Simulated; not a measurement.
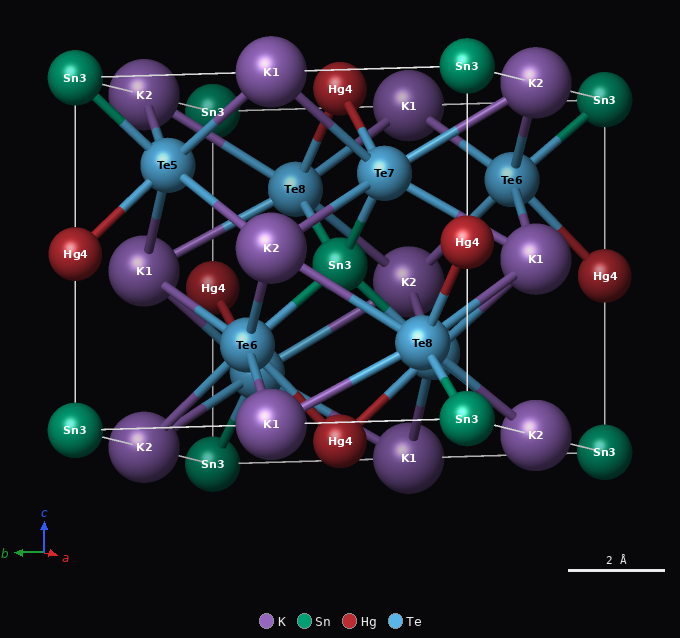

**Figure 1.** The structure (ball-and-stick view of the cell 2 times as large as that of the calculation, set on its symmetry axes, seen at an oblique angle; atoms are numbered from 1 in the order of the input). An atom can appear more than once, as a periodic image.

## What a change does: band-structure calculation on K2SnHgTe4

System: K2SnHgTe4 (8 atoms in the cell).
Method of run A: DFT, r2SCAN, plane waves, PAW, no spin polarisation.

The structure derives from a Materials Project entry. The geometry comes from this level: r2SCAN. Text and figures count atoms from 1; the logs count them from 0 in places.

**The input, run A**
```yaml
crystal:
  lattice:
    - [-4.3534967784, 4.3534967784, 3.7101589022]
    - [4.3534967784, -4.3534967784, 3.7101589022]
    - [4.3534967784, 4.3534967784, -3.7101589022]
  atoms:
    - { symbol: K, position: [0.5, 0.0, 0.5] }
    - { symbol: K, position: [0.0, 0.5, 0.5] }
    - { symbol: Sn, position: [0.0, 0.0, 0.0] }
    - { symbol: Hg, position: [0.5, 0.5, 0.0] }
    - { symbol: Te, position: [0.5875895616, 0.9374364808, 0.0] }
    - { symbol: Te, position: [0.9374364808, 0.5875895616, 0.0] }
    - { symbol: Te, position: [0.0625635192, 0.0625635192, 0.6501530809] }
    - { symbol: Te, position: [0.4124104384, 0.4124104384, 0.3498469191] }
kpoints:
  mp_grid: { grid: [4, 4, 4] }
  band_path:
    path:
      - [0.0, 0.0, 0.0]
      - [0.0, 0.0, 0.5]
      - [-0.5, 0.5, 0.5]
      - [0.4315718734, 0.4315718734, -0.4315718734]
      - [-0.4315718734, 0.5684281266, 0.4315718734]
      - [0.25, 0.25, 0.25]
      - [0.0, 0.5, 0.0]
      - [0.0, 0.0, 0.21875]
    npoints: 1
hamiltonian:
  xc: r2scan
scf:
  occupations: { method: fixed }
  n_extra_bands: 6
output:
  forces: true
  stress: true
  eigenvalues: true
```

Launched with:
```bash
dft run input.yaml --threads 2 --pin off --max-ram 3686MiB --backend cpu --events-out ev --progress --plain --runs-dir out
```

Hardware: 2 threads of Arm Neoverse V1, 24 GiB of memory available, shared host.

**Output, shortened to warnings, some set-up lines, iterations and results (run A)**
```
Basis set: ecut = 500 eV, 7117 PW (Γ), exchange–correlation on 216×216×216 points (64 copies of the dense FFT grid, shifted against one another)
Symmetry: 8 space group operations
k-points: 13 of 64 (time reversal used)
Initial density: superposition of atomic densities (neutral atoms: chi_scale 0, normalization atom), corrected by the library's trained network
[...]
SCF iter   1: F=—  HF=-50936.255794 eV  |F-HF|=—  |Δ(HF+E_count)|=         —  Δρ=4.23e-3  dr2=3.75e-2  dr2_τ=2.28e-2  ethr=1.77e-3  ⟨swp⟩=5.2  Hψ=2772  notcnv=0  defer=50
SCF iter   2: F=—  HF=-50936.289707 eV  |F-HF|=—  |Δ(HF+E_count)|=   3.39e-2  Δρ=2.13e-3  dr2=8.93e-3  dr2_τ=8.41e-4  ethr=3.23e-5  ⟨swp⟩=3.0  Hψ=1476  notcnv=0  defer=52
SCF iter   3: F=—  HF=-50936.290351 eV  |F-HF|=—  |Δ(HF+E_count)|=   6.44e-4  Δρ=4.92e-4  dr2=6.61e-4  dr2_τ=4.53e-5  ethr=7.70e-6  ⟨swp⟩=2.9  Hψ=1205  notcnv=0  defer=52
SCF iter   4: F=—  HF=-50936.290500 eV  |F-HF|=—  |Δ(HF+E_count)|=   1.49e-4  Δρ=1.24e-4  dr2=4.73e-5  dr2_τ=2.22e-6  ethr=5.70e-7  ⟨swp⟩=2.1  Hψ=1239  notcnv=0  defer=52
SCF iter   5: F=—  HF=-50936.290463 eV  |F-HF|=—  |Δ(HF+E_count)|=   3.70e-5  Δρ=3.00e-5  dr2=3.20e-6  dr2_τ=1.47e-7  ethr=4.08e-8  ⟨swp⟩=2.0  Hψ=1251  notcnv=0  defer=26
SCF iter   6: F=—  HF=-50936.290464 eV  |F-HF|=—  |Δ(HF+E_count)|=   7.46e-7  Δρ=8.78e-6  dr2=3.40e-7  dr2_τ=1.48e-8  ethr=2.76e-9  ⟨swp⟩=2.0  Hψ=1230  notcnv=0  defer=26
SCF iter   7: F=-50936.290464 eV  HF=-50936.290464 eV  |F-HF|=1.73e-8  |Δ(HF+E_count)|=   1.61e-7  Δρ=2.80e-6  dr2=2.49e-8  dr2_τ=7.99e-10  ethr=8.62e-11  ⟨swp⟩=13.9  Hψ=4822 …
SCF 1 converged in 7 iterations: F = -50936.290464 eV  dr2 = 2.49e-8
NSCF: frozen V_eff on 8 k-points
SCF converged after 7 iterations
Free energy (F): -50936.290464 eV
Harris-Foulkes:  -50936.290464 eV  (|F-HF|=1.73e-8)
Internal energy: -50936.290464 eV  (E = F + TS)
E sigma→0 (E₀):  -50936.290464 eV
Fermi energy:    6.251257 eV
--- Per-component energies (eV) ---
  E_band       = -2064.428527
  E_kinetic    = 2018.042005
  E_local      = -11997.455479  (includes V_loc(G=0)·N_el)
  E_nonlocal   = -1172.776191
  E_hartree    = 6334.872663
  E_xc         = -1309.751275
  E_vxc        = -1210.977348  (∫ρ·V_xc dr)
  E_paw        = -34456.620952  (= ΣΔE_a)
  E_vpaw       = -2447.119233  (= ΣTr[D̂ρ^β])
  E_aug_tail   = 0.000250  (compensation charges beyond the density's cutoff)
  E_vtau       = 76.101125  (kinetic-family band-sum trace: ∫τ·v_τ [+ j·A + Jᵃ·Aᵃ] dr)
  E_ewald      = -10353.934930
  E_core_change = 1.333444  (= ΣΔE_core)
  E_smearing   = -0.000000  (= −TS)
  E_closure    = 0.000000  (closes the sum)
  Σ components = -50936.290464   (vs F -50936.290464, Δ=0.00e0)
--- Forces (eV/Å), atoms counted from 1 ---
  atom   1  K      0.00000000     0.00000000    -0.00000000
  atom   2  K      0.00000000     0.00000000     0.00000000
  atom   3  Sn     0.00000000    -0.00000000     0.00000000
  atom   4  Hg    -0.00000000     0.00000000     0.00000000
  atom   5  Te    -0.00008614     0.00008614     0.00073336
  atom   6  Te     0.00008614    -0.00008614     0.00073336
  atom   7  Te     0.00008614     0.00008614    -0.00073336
  atom   8  Te    -0.00008614    -0.00008614    -0.00073336
  max |Σ_I F_I| component: 4.94e-17 eV/Å
--- Stress (GPa, compression-positive) ---
       -0.006595      -0.000000      -0.000000
       -0.000000      -0.006595       0.000000
       -0.000000       0.000000       0.000207
  P = ⅓ Tr σ = -0.0043 GPa (-0.043 kbar)
```

Run B used a changed input.

**The two runs side by side**

```tsv
quantity	run A	run B
outcome	converged	converged
free energy per atom (eV)	−6367.0363	−6354.6969
gap on the mesh (eV)	0.77	0.53
pressure (GPa)	0.00	0.90
largest force (eV/Å)	0.001	0.201
SCF iterations	7	6
irreducible k-points	13	13
plane waves at Γ	7117	5489
wall time (shared host)	35 s	17 s
```

What was changed in the input?

The change (lines with − go, lines with + come):
```diff
-  xc: r2scan
+  xc: pbe
```

The total energies belong to different methods, so their difference says nothing on which is more stable or more accurate. The gap on the mesh goes from 0.77 to 0.53 eV. The pressure goes from 0.00 to 0.90 GPa. The largest force goes from 0.001 to 0.201 eV/Å. The functional changes from r2SCAN to PBE. The SCF takes 6 iterations against 7. The default cutoff goes from 500 to 420 eV with the change. The plane waves at Γ go from 7117 to 5489. On the same kind of shared host run B took about 0.49 times as long.

**Output, shortened to warnings, some set-up lines, iterations and results (run B)**
```
Basis set: ecut = 420 eV, 5489 PW (Γ), exchange–correlation on 100×100×100 points (8 copies of the dense FFT grid, shifted against one another)
Symmetry: 8 space group operations
k-points: 13 of 64 (time reversal used)
Initial density: superposition of atomic densities (neutral atoms: chi_scale 0, normalization atom), corrected by the library's trained network
[...]
SCF iter   1: F=—  HF=-50837.572171 eV  |F-HF|=—  |Δ(HF+E_count)|=         —  Δρ=8.17e-4  dr2=1.90e-3  ethr=1.77e-3  ⟨swp⟩=5.3  Hψ=2749  notcnv=0  defer=50
SCF iter   2: F=—  HF=-50837.574911 eV  |F-HF|=—  |Δ(HF+E_count)|=   2.74e-3  Δρ=4.88e-4  dr2=6.11e-4  ethr=1.64e-6  ⟨swp⟩=3.5  Hψ=2189  notcnv=0  defer=52
SCF iter   3: F=—  HF=-50837.575572 eV  |F-HF|=—  |Δ(HF+E_count)|=   6.60e-4  Δρ=1.26e-4  dr2=6.06e-5  ethr=5.27e-7  ⟨swp⟩=2.8  Hψ=1536  notcnv=0  defer=52
SCF iter   4: F=—  HF=-50837.575518 eV  |F-HF|=—  |Δ(HF+E_count)|=   5.39e-5  Δρ=4.95e-5  dr2=1.01e-5  ethr=5.22e-8  ⟨swp⟩=2.0  Hψ=1231  notcnv=0  defer=48
SCF iter   5: F=—  HF=-50837.575523 eV  |F-HF|=—  |Δ(HF+E_count)|=   5.83e-6  Δρ=1.66e-5  dr2=1.30e-6  ethr=8.67e-9  ⟨swp⟩=2.0  Hψ=1088  notcnv=0  defer=49
SCF iter   6: F=-50837.575524 eV  HF=-50837.575524 eV  |F-HF|=1.45e-8  |Δ(HF+E_count)|=   2.83e-7  Δρ=4.78e-6  dr2=6.72e-8  ethr=8.62e-11  ⟨swp⟩=12.4  Hψ=5397  notcnv=0
SCF 1 converged in 6 iterations: F = -50837.575524 eV  dr2 = 6.72e-8
NSCF: frozen V_eff on 8 k-points
SCF converged after 6 iterations
Free energy (F): -50837.575524 eV
Harris-Foulkes:  -50837.575524 eV  (|F-HF|=1.45e-8)
Internal energy: -50837.575524 eV  (E = F + TS)
E sigma→0 (E₀):  -50837.575524 eV
Fermi energy:    6.494468 eV
--- Per-component energies (eV) ---
  E_band       = -1968.262009
  E_kinetic    = 2020.026522
  E_local      = -11995.127675  (includes V_loc(G=0)·N_el)
  E_nonlocal   = -1173.676875
  E_hartree    = 6331.757287
  E_xc         = -1369.236159
  E_vxc        = -1103.204717  (∫ρ·V_xc dr)
  E_paw        = -34297.383859  (= ΣΔE_a)
  E_vpaw       = -2379.789993  (= ΣTr[D̂ρ^β])
  E_aug_tail   = 0.000165  (compensation charges beyond the density's cutoff)
  E_ewald      = -10353.934930
  E_smearing   = -0.000000  (= −TS)
  E_closure    = -0.000000  (closes the sum)
  Σ components = -50837.575524   (vs F -50837.575524, Δ=0.00e0)
--- Forces (eV/Å), atoms counted from 1 ---
  atom   1  K     -0.00000000     0.00000000    -0.00000000
  atom   2  K      0.00000000     0.00000000     0.00000000
  atom   3  Sn     0.00000000    -0.00000000    -0.00000000
  atom   4  Hg    -0.00000000     0.00000000     0.00000000
  atom   5  Te     0.13798809    -0.13798809    -0.04847588
  atom   6  Te    -0.13798809     0.13798809    -0.04847588
  atom   7  Te    -0.13798809    -0.13798809     0.04847588
  atom   8  Te     0.13798809     0.13798809     0.04847588
  max |Σ_I F_I| component: 1.11e-16 eV/Å
--- Stress (GPa, compression-positive) ---
        0.859027       0.000000      -0.000000
       -0.000000       0.859027       0.000000
       -0.000000       0.000000       0.967235
  P = ⅓ Tr σ = 0.8951 GPa (8.951 kbar)
```

For both runs: Spin–orbit coupling is left out, which matters for Hg.
